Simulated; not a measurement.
# Ge: geometry relaxation (part 1 of 2)

System: Ge (slab, 16 atoms in the cell).
Method: DFT PBE+D3(BJ), scalar-relativistic, plane waves, PAW, no spin polarisation.

The structure derives from an entry of the Crystallography Open Database. The input holds or restrains some coordinates. It belongs to a series of runs on one base structure; here: clean slab, lower planes held. Figures and captions count atoms from 1; the log counts them from 0 in places.

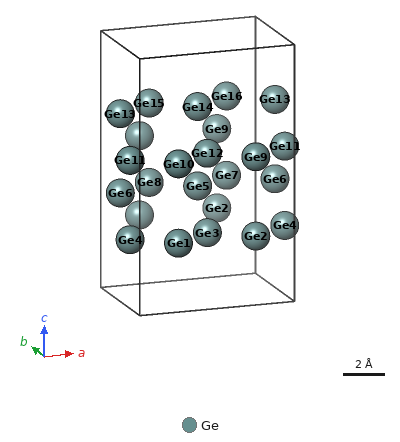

The input geometry (spheres-only view of the cell of the calculation, with the vacuum cut short, seen slightly off an axis; atoms are numbered from 1 in the order of the input). An atom can appear more than once, as a periodic image.

## Key numbers

| quantity | value |
| --- | --- |
| outcome | converged under the restraints of the input |
| electrons treated | 224 |
| free energy | −68716.6736 eV |
| work function, top face | 4.58 eV |
| work function, bottom face | 4.57 eV |
| Fermi energy | 0.000 eV |
| gap on the k-point mesh | none (metallic) |
| final volume | 1012.71 Å³ |
| work function (upper face) | 4.58 eV |
| largest force (length of the vector) at the end, held atoms and coordinates included | 0.118 eV/Å |
| hardware | 4 threads of AMD EPYC (Zen 5), 16 GiB of memory available, shared host |
| wall time | 18 s (CPU time 72 s) |
| peak memory | 2.8 GiB |

## Input
```yaml
crystal:
  lattice:
    - [8.0601468051, 0.0, 0.0]
    - [0.0, 5.6993844632, 0.0]
    - [0.0, 0.0, 22.0451101038]
  atoms:
    - { symbol: Ge, position: [0.25, 0.0, 0.3628922678] }
    - { symbol: Ge, position: [0.75, 0.0, 0.3628922678] }
    - { symbol: Ge, position: [0.5, 0.25, 0.3628922678] }
    - { symbol: Ge, position: [0.0, 0.25, 0.3628922678] }
    - { symbol: Ge, position: [0.5, 0.5, 0.4542974226] }
    - { symbol: Ge, position: [0.0, 0.5, 0.4542974226] }
    - { symbol: Ge, position: [0.75, 0.75, 0.4542974226] }
    - { symbol: Ge, position: [0.25, 0.75, 0.4542974226] }
    - { symbol: Ge, position: [0.75, 0.0, 0.5457025774] }
    - { symbol: Ge, position: [0.25, 0.0, 0.5457025774] }
    - { symbol: Ge, position: [0.0, 0.25, 0.5457025774] }
    - { symbol: Ge, position: [0.5, 0.25, 0.5457025774] }
    - { symbol: Ge, position: [0.0, 0.5, 0.6371077322] }
    - { symbol: Ge, position: [0.5, 0.5, 0.6371077322] }
    - { symbol: Ge, position: [0.25, 0.75, 0.6371077322] }
    - { symbol: Ge, position: [0.75, 0.75, 0.6371077322] }
basis:
  ecutwfc: 420
kpoints:
  mp_grid: { grid: [3, 4, 1] }
hamiltonian:
  xc: pbe
  dispersion: d3bj
scf:
  occupations: { method: gaussian, width: 0.1 }
output:
  forces: true
  eigenvalues: true
  write_density: true
  write_potential: true
  elf: true
  volumetric_format: npy
relax:
  adjacent_minimum: "off"
  f_tol: 0.03
  max_steps: 70
  constraints: [{ sites: [0, 1, 2, 3, 4, 5, 6, 7] }]
efield:
  axis: 3
  dipole_correction: true
  ramp_width: 0.04
```

Launch command:
```bash
dft run input.yaml --threads 4 --pin off --max-ram 12288MiB --backend cpu --events-out ev --progress --plain --runs-dir out
```

## Output
```
Engine: dft, x86_64-unknown-linux-gnu
Pseudopotentials: kind: paw
Pseudopotential: Ge, paw, valence charge 14, recommended cutoff 420 eV (normal), Ge.paw
Functional definition: PBE
  parameter kappa = 0.804
  parameter beta = 0.06672455060314922
  exchange = pbe_x(kappa = kappa, mu = beta*pi^2/3)
  correlation = pbe_c(beta = beta)
Crystal: 16 atoms, lattice volume = 1012.706 Å³
Basis set: ecut = 420 eV, 19873 PW (Γ), exchange–correlation on 108×80×300 points (8 copies of the dense FFT grid, shifted against one another)
Bands: 135, of which v1, the nominal top of the filled ones, is band 112 counted from 1 (111 counted from 0)
Symmetry: 8 space group operations
k-points: 6 of 12
Non-local potential: Ge, projectors of the file, l = 0: 2, l = 1: 2, l = 2: 3, l = 3: 1
PAW form: soft (Blöchl's): semilocal exchange-correlation on the pseudo side does not see the compensation charge
PAW one-centre angular grid: Ge, 590 points (default); XC on 64 Gauss nodes
Initial density: superposition of atomic densities (neutral atoms: chi_scale 0, normalization atom), corrected by the library's trained network
Initial wavefunctions: pseudopotential atomic-orbital guess
Functional: x = pbe(κ = 0.804, μ = 0.2195149727645171), c = pbe(β = 0.06672455060314922)
SCF iter   1: F=—  HF=-68716.655985 eV  |F-HF|=—  |Δ(HF+E_count)|=         —  Δρ=2.03e-3  dr2=8.04e-2  ethr=1.77e-3  p=0.000 e·Å  D=1.37e-13 V/Å  ΔV_dip=-0.00 eV  dr2_dipole=2.53e-7  V_vac-E_F(+/−)=4.60/4.60 eV  ⟨swp⟩=5.7  Hψ=2881  notcnv=0  defer=24
efield: sawtooth ramp at fractional position 0.9800 (placed from the atoms, in the widest stretch of the axis that holds none; the zero of the levels goes with the place), width 0.0400; the density the first Hamiltonian is built on has a dipole p = 0.000 e·Å; the dipole correction subtracts the counter field D = 1.37e-13 V/Å, which shifts the + side's vacuum level by -0.00 eV against the − side's; the planar-averaged density in the ramp window peaks in size at 1.7e-5 e/Å³
preconditioner: auto → LDOS  [metal: Δε(μ)=0.089 eV  Ē_g=21.865 eV  σ=0.100 eV  W_gap=0.44  n_scr=160 (ndim 8)  ℏωp=17.5 eV  f_vac=0.585  D(μ)=7.74/eV (n_scr^D=28)  β→1.0]
SCF iter   2: F=—  HF=-68716.643717 eV  |F-HF|=—  |Δ(HF+E_count)|=   1.23e-2  Δρ=1.10e-3  dr2=2.52e-2  ethr=3.59e-5  p=0.000 e·Å  D=9.54e-6 V/Å  ΔV_dip=-0.00 eV  dr2_dipole=1.04e-6  V_vac-E_F(+/−)=4.57/4.57 eV  ⟨swp⟩=2.3  Hψ=1654  notcnv=0  defer=71
SCF iter   3: F=—  HF=-68716.638999 eV  |F-HF|=—  |Δ(HF+E_count)|=   4.72e-3  Δρ=3.77e-4  dr2=3.40e-3  ethr=1.13e-5  p=-0.000 e·Å  D=-2.11e-7 V/Å  ΔV_dip=0.00 eV  dr2_dipole=6.36e-9  V_vac-E_F(+/−)=4.59/4.58 eV  ⟨swp⟩=2.0  Hψ=1401  notcnv=0  defer=71
SCF iter   4: F=—  HF=-68716.638714 eV  |F-HF|=—  |Δ(HF+E_count)|=   2.85e-4  Δρ=1.03e-4  dr2=2.24e-4  ethr=1.52e-6  p=-0.000 e·Å  D=-8.61e-7 V/Å  ΔV_dip=0.00 eV  dr2_dipole=2.58e-8  V_vac-E_F(+/−)=4.58/4.58 eV  ⟨swp⟩=3.0  Hψ=1576  notcnv=0  defer=71
SCF iter   5: F=—  HF=-68716.638804 eV  |F-HF|=—  |Δ(HF+E_count)|=   9.03e-5  Δρ=4.26e-5  dr2=2.33e-5  ethr=1.00e-7  p=0.000 e·Å  D=7.54e-7 V/Å  ΔV_dip=-0.00 eV  dr2_dipole=1.43e-8  V_vac-E_F(+/−)=4.58/4.58 eV  ⟨swp⟩=2.0  Hψ=1170  notcnv=0  defer=71
SCF iter   6: F=-68716.638802 eV  HF=-68716.638802 eV  |F-HF|=2.85e-7  |Δ(HF+E_count)|=   2.77e-6  Δρ=1.13e-5  dr2=2.62e-6  ethr=1.00e-8  p=-0.000 e·Å  D=-4.95e-8 V/Å  ΔV_dip=0.00 eV  dr2_dipole=4.51e-11  V_vac-E_F(+/−)=4.58/4.58 eV  ⟨swp⟩=19.3  Hψ=7830  notcnv=0
SCF 1 converged in 6 iterations: F = -68716.638802 eV  dr2 = 2.62e-6
  greatest PAW one-centre occupation: 0.998 electrons in one spin orbital (limit 2), on the Ge atom at site 15 (counted from 0), in its partial waves of l = 2
relax step   1: F+E_penalty+E_count = -68716.63880180 eV  Δ(F+E_penalty+E_count) = +0.000e0 eV  max|allowed force component| = 2.198e-1 eV/Å  Δτ_max = 0.0000 Å  (6 SCF iters, dr2 threshold 2.25e-5 eV, accepted)
Initial density: handed on by an earlier stage of this run
Initial wavefunctions: those handed on with the density
iter 1 solved again at ethr=1.86e-5 eV; its pass at ethr=3.10e-3 eV (dr2=4.17e-2 eV) is discarded
SCF iter   1: F=—  HF=-68716.673974 eV  |F-HF|=—  |Δ(HF+E_count)|=         —  Δρ=1.80e-3  dr2=5.57e-2  ethr=1.86e-5  p=0.000 e·Å  D=2.78e-6 V/Å  ΔV_dip=-0.00 eV  dr2_dipole=1.84e-2  V_vac-E_F(+/−)=4.58/4.58 eV  ⟨swp⟩=2.0  Hψ=2375  notcnv=0  defer=77
efield: sawtooth ramp at fractional position 0.9800 (handed on by an earlier solve), width 0.0400; the density the first Hamiltonian is built on has a dipole p = 0.000 e·Å; the dipole correction subtracts the counter field D = 2.78e-6 V/Å, which shifts the + side's vacuum level by -0.00 eV against the − side's; the planar-averaged density in the ramp window peaks in size at 1.1e-5 e/Å³
eigensolver tolerance schedule calibrated: the retry pair's looser diagonalisation under-reported the residual by θ = 0.25 (0.11/decade); ethr = c·dr2/N_el runs at the constant in force after the calibration composes with the one it found (an armed cap, an earlier calibration), c = 7.8e-2
preconditioner: auto → LDOS  [insulator: Δε(μ)=0.110 eV  Ē_g=21.838 eV  σ=0.100 eV  W_gap=0.52  n_scr=160 (ndim 8)  ℏωp=17.5 eV  f_vac=0.580  D(μ)=6.95/eV (n_scr^D=18)  ε∞_Penn≈1.6  β→1.0]
SCF iter   2: F=—  HF=-68716.674153 eV  |F-HF|=—  |Δ(HF+E_count)|=   1.80e-4  Δρ=7.15e-4  dr2=4.48e-2  ethr=1.86e-5  p=-0.011 e·Å  D=-1.96e-3 V/Å  ΔV_dip=0.04 eV  dr2_dipole=2.08e-2  V_vac-E_F(+/−)=4.60/4.56 eV  ⟨swp⟩=2.7  Hψ=1145  notcnv=0  defer=77
SCF iter   3: F=—  HF=-68716.671499 eV  |F-HF|=—  |Δ(HF+E_count)|=   2.65e-3  Δρ=1.53e-4  dr2=1.36e-3  ethr=1.57e-5  p=-0.001 e·Å  D=-2.23e-4 V/Å  ΔV_dip=0.00 eV  dr2_dipole=5.74e-4  V_vac-E_F(+/−)=4.58/4.57 eV  ⟨swp⟩=2.0  Hψ=863  notcnv=0  defer=77
SCF iter   4: F=—  HF=-68716.671770 eV  |F-HF|=—  |Δ(HF+E_count)|=   2.71e-4  Δρ=3.81e-5  dr2=7.13e-5  ethr=4.76e-7  p=-0.002 e·Å  D=-2.99e-4 V/Å  ΔV_dip=0.01 eV  dr2_dipole=2.52e-5  V_vac-E_F(+/−)=4.58/4.57 eV  ⟨swp⟩=2.0  Hψ=888  notcnv=0  defer=77
SCF iter   5: F=-68716.671764 eV  HF=-68716.671767 eV  |F-HF|=2.87e-6  |Δ(HF+E_count)|=   3.21e-6  Δρ=1.54e-5  dr2=2.49e-6  ethr=1.06e-9  p=-0.002 e·Å  D=-3.18e-4 V/Å  ΔV_dip=0.01 eV  dr2_dipole=8.79e-8  V_vac-E_F(+/−)=4.58/4.57 eV  ⟨swp⟩=18.0  Hψ=7265  notcnv=0
SCF 2 converged in 5 iterations: F = -68716.671764 eV  dr2 = 2.49e-6
  greatest PAW one-centre occupation: 0.998 electrons in one spin orbital (limit 2), on the Ge atom at site 13 (counted from 0), in its partial waves of l = 2
relax step   2: F+E_penalty+E_count = -68716.67176436 eV  Δ(F+E_penalty+E_count) = -3.296e-2 eV  max|allowed force component| = 5.632e-2 eV/Å  Δτ_max = 0.0674 Å  (5 SCF iters, dr2 threshold 3.02e-6 eV, accepted)
SCF iter   1: F=—  HF=-68716.673530 eV  |F-HF|=—  |Δ(HF+E_count)|=         —  Δρ=5.13e-4  dr2=4.17e-3  ethr=1.97e-5  p=-0.002 e·Å  D=-3.16e-4 V/Å  ΔV_dip=0.01 eV  dr2_dipole=1.33e-3  V_vac-E_F(+/−)=4.58/4.57 eV  ⟨swp⟩=2.0  Hψ=1236  notcnv=0  defer=78
efield: sawtooth ramp at fractional position 0.9800 (handed on by an earlier solve), width 0.0400; the density the first Hamiltonian is built on has a dipole p = -0.002 e·Å; the dipole correction subtracts the counter field D = -3.16e-4 V/Å, which shifts the + side's vacuum level by +0.01 eV against the − side's; the planar-averaged density in the ramp window peaks in size at 1.5e-5 e/Å³
preconditioner: auto → LDOS  [insulator: Δε(μ)=0.126 eV  Ē_g=21.831 eV  σ=0.100 eV  W_gap=0.57  n_scr=160 (ndim 8)  ℏωp=17.5 eV  f_vac=0.580  D(μ)=6.61/eV (n_scr^D=16)  ε∞_Penn≈1.6  β→1.0]
SCF iter   2: F=—  HF=-68716.673554 eV  |F-HF|=—  |Δ(HF+E_count)|=   2.34e-5  Δρ=1.90e-4  dr2=2.99e-3  ethr=1.86e-6  p=-0.005 e·Å  D=-8.35e-4 V/Å  ΔV_dip=0.02 eV  dr2_dipole=1.34e-3  V_vac-E_F(+/−)=4.59/4.57 eV  ⟨swp⟩=2.3  Hψ=1265  notcnv=0  defer=78
SCF iter   3: F=—  HF=-68716.673370 eV  |F-HF|=—  |Δ(HF+E_count)|=   1.84e-4  Δρ=4.59e-5  dr2=1.48e-4  ethr=1.33e-6  p=-0.002 e·Å  D=-3.72e-4 V/Å  ΔV_dip=0.01 eV  dr2_dipole=6.32e-5  V_vac-E_F(+/−)=4.58/4.57 eV  ⟨swp⟩=2.0  Hψ=862  notcnv=0  defer=78
SCF iter   4: F=—  HF=-68716.673368 eV  |F-HF|=—  |Δ(HF+E_count)|=   2.12e-6  Δρ=1.23e-5  dr2=6.41e-6  ethr=6.59e-8  p=-0.002 e·Å  D=-3.95e-4 V/Å  ΔV_dip=0.01 eV  dr2_dipole=2.08e-6  V_vac-E_F(+/−)=4.58/4.57 eV  ⟨swp⟩=1.7  Hψ=746  notcnv=0  defer=78
SCF iter   5: F=—  HF=-68716.673587 eV  |F-HF|=—  |Δ(HF+E_count)|=   2.19e-4  Δρ=3.49e-6  dr2=1.21e-7  ethr=2.86e-9  p=-0.002 e·Å  D=-4.02e-4 V/Å  ΔV_dip=0.01 eV  dr2_dipole=2.23e-9  V_vac-E_F(+/−)=4.58/4.57 eV  ⟨swp⟩=2.0  Hψ=1166  notcnv=0  defer=78
SCF iter   6: F=-68716.673587 eV  HF=-68716.673587 eV  |F-HF|=5.11e-8  |Δ(HF+E_count)|=   1.78e-7  Δρ=1.10e-6  dr2=7.04e-8  ethr=4.46e-11  p=-0.002 e·Å  D=-3.98e-4 V/Å  ΔV_dip=0.01 eV  dr2_dipole=2.71e-8  V_vac-E_F(+/−)=4.58/4.57 eV  ⟨swp⟩=16.7  Hψ=6059  notcnv=0
SCF 3 converged in 6 iterations: F = -68716.673587 eV  dr2 = 7.04e-8
relax step   3: F+E_penalty+E_count = -68716.67358722 eV  Δ(F+E_penalty+E_count) = -1.823e-3 eV  max|allowed force component| = 2.565e-3 eV/Å  Δτ_max = 0.0177 Å  (6 SCF iters, accepted)
```

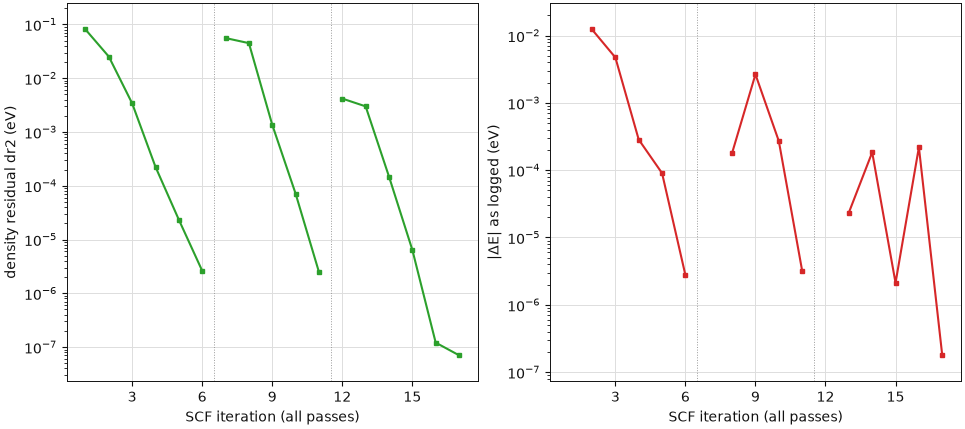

Convergence of the self-consistent field: density residual dr2 and size of the energy change against the SCF iteration. The dotted lines part the SCF passes of the relaxation: geometry steps, rejected trials and re-solves on a re-selected basis. The passes take 6, 5 and 6 iterations.

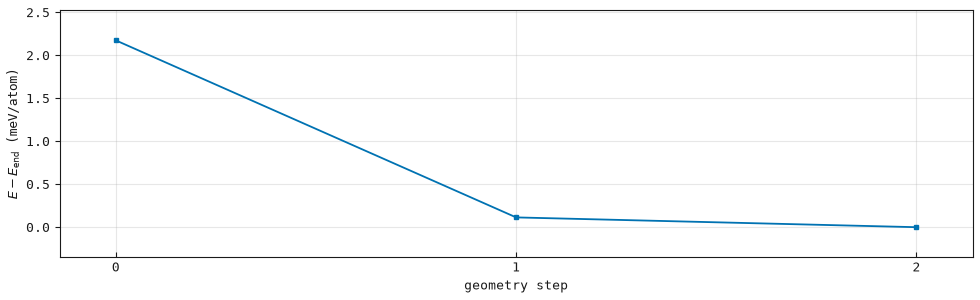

Progress of the restrained relaxation, step by step (the first geometry is step 0 here and step 1 in the log).

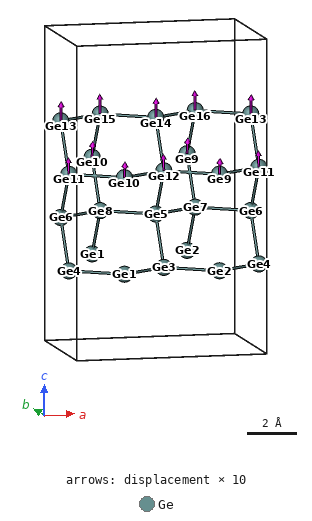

The starting structure with the displacements as pink arrows, magnified 10 times (ball-and-stick view of the cell of the calculation, with the vacuum cut short, seen slightly off an axis). The largest moves, 0.085 Å, are those of Ge13, Ge14, Ge15 and Ge16. The cell doesn't change. Distances before and after: Ge5–Ge12 2.468 → 2.519 Å, Ge10–Ge11 2.468 → 2.482 Å. The energy falls by 2.2 meV per atom in 2 geometry steps. Largest force component left free by the constraints: 0.22 eV/Å at the start, 0.0026 eV/Å at the end. (Atoms are counted from 1 in the order of the input.)

```
SCF converged after 6 iterations
Free energy (F): -68716.673587 eV
Harris-Foulkes:  -68716.673587 eV  (|F-HF|=5.11e-8)
Internal energy: -68716.640405 eV  (E = F + TS)
E sigma→0 (E₀):  -68716.656996 eV
Entropy (-TS):   -0.033183 eV (-2.074 meV/atom)
Fermi energy:    -0.000248 eV
Dipole field:    D = -0.000496 V/Å  (p = -0.002778 e·Å, saw-weighted, corrected)
Work function:   Φ+ = 4.5808 eV   Φ− = 4.5699 eV
Levels:          The Fermi level and band energies are counted from a zero that moves with the ramp; work functions are not
--- Per-component energies (eV) ---
  E_band       = -4211.298146
  E_kinetic    = 1765.682487
  E_local      = -187649.328336  (includes V_loc(G=0)·N_el)
  E_nonlocal   = 6673.754901
  E_hartree    = 90490.697840
  E_xc         = -1200.071594
  E_vxc        = -1020.112921  (∫ρ·V_xc dr)
  E_paw        = -32293.589044  (= ΣΔE_a)
  E_vpaw       = -4962.699940  (= ΣTr[D̂ρ^β])
  E_aug_tail   = 0.004828  (compensation charges beyond the density's cutoff)
  E_efield     = 0.000001  (sawtooth field / dipole correction)
  E_vefield    = 0.004313  (∫n·V_field dr)
  E_ewald      = 53499.831402
  E_disp       = -3.622889  (pairwise vdW)
  E_smearing   = -0.033183  (= −TS)
  E_closure    = -0.000000  (closes the sum)
  Σ components = -68716.673587   (vs F -68716.673587, Δ=0.00e0)
--- Forces (eV/Å), atoms counted from 1 ---
  atom   1  Ge    -0.00000000    -0.05227686    -0.00163220
  atom   2  Ge    -0.00000000    -0.05227686    -0.00163220
  atom   3  Ge    -0.00000000     0.05227686    -0.00163220
  atom   4  Ge    -0.00000000     0.05227686    -0.00163220
  atom   5  Ge     0.00000000    -0.11766216     0.00209667
  atom   6  Ge     0.00000000    -0.11766216     0.00209667
  atom   7  Ge    -0.00000000     0.11766216     0.00209667
  atom   8  Ge    -0.00000000     0.11766216     0.00209667
  atom   9  Ge     0.00000000     0.00061735     0.00152137
  atom  10  Ge     0.00000000     0.00061735     0.00152137
  atom  11  Ge    -0.00000000    -0.00061735     0.00152137
  atom  12  Ge    -0.00000000    -0.00061735     0.00152137
  atom  13  Ge     0.00000000    -0.00256456    -0.00198172
  atom  14  Ge     0.00000000    -0.00256456    -0.00198172
  atom  15  Ge     0.00000000     0.00256456    -0.00198172
  atom  16  Ge     0.00000000     0.00256456    -0.00198172
  max |Σ_I F_I| component: 1.65e-5 eV/Å
--- Band table (eV; the first three rows and the last of 6) ---
```
